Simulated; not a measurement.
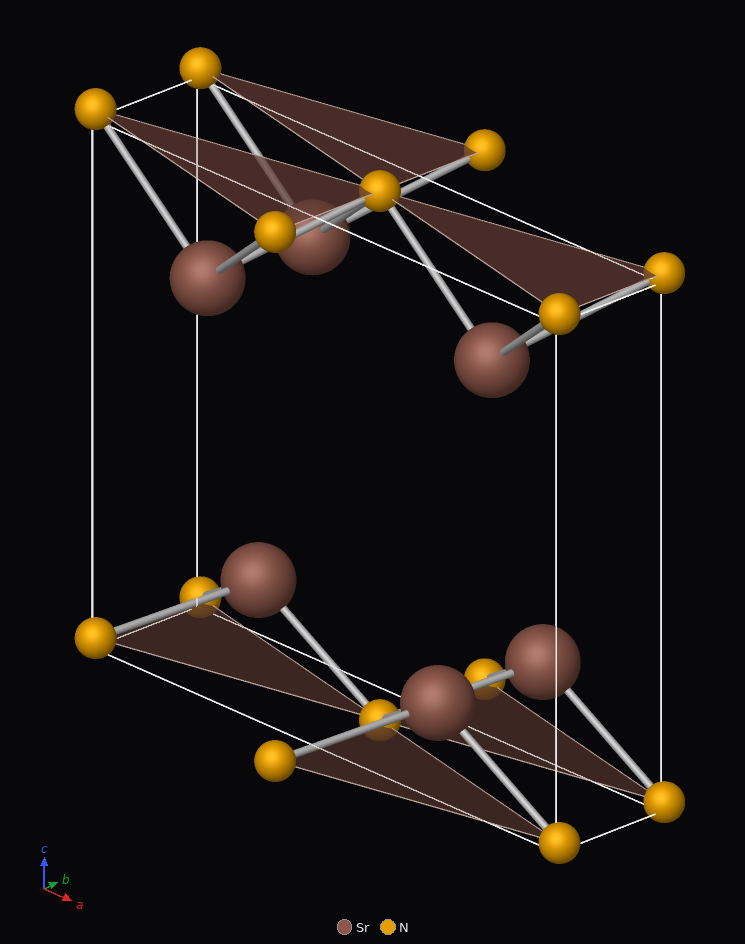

An orthographic polyhedral view of the structure, slightly off an axis. The frame is the conventional unit cell; atoms at its boundary are shown with their periodic copies. Some atoms of the next cells are drawn as well.

Lattice: a = 6.535 Å, b = 3.851 Å, c = 6.639 Å, α = 90.00°, β = 110.41°, γ = 90.00°.

Bond cut-offs: N–Sr up to 3.06 Å (cut-off distances).

The composition is Sr2N.

### What are the crystal system and the lattice centring?

Base-centred monoclinic.

### Give the space group.

Cm (No. 8), with Sr on 2a, Sr on 2a and N on 2a.

### Describe the environment of the Sr atoms.

Each Sr has three N in a trigonal pyramidal arrangement at about 2.3 to 2.7 Å.

### Describe the connectivity.

The contacts within bonding distance build Sr2N layers parallel to (001).

The initial geometry was a structure as deposited in the Crystallography Open Database. The cell was then strained or its atoms displaced on purpose. It was set up as input for a calculation with the program.

Time and hardware: the PBE single point behind this (3 atoms in its input) was stopped at its time limit after 3.3 min of wall time on one thread (processor not recorded). The program was a development build.
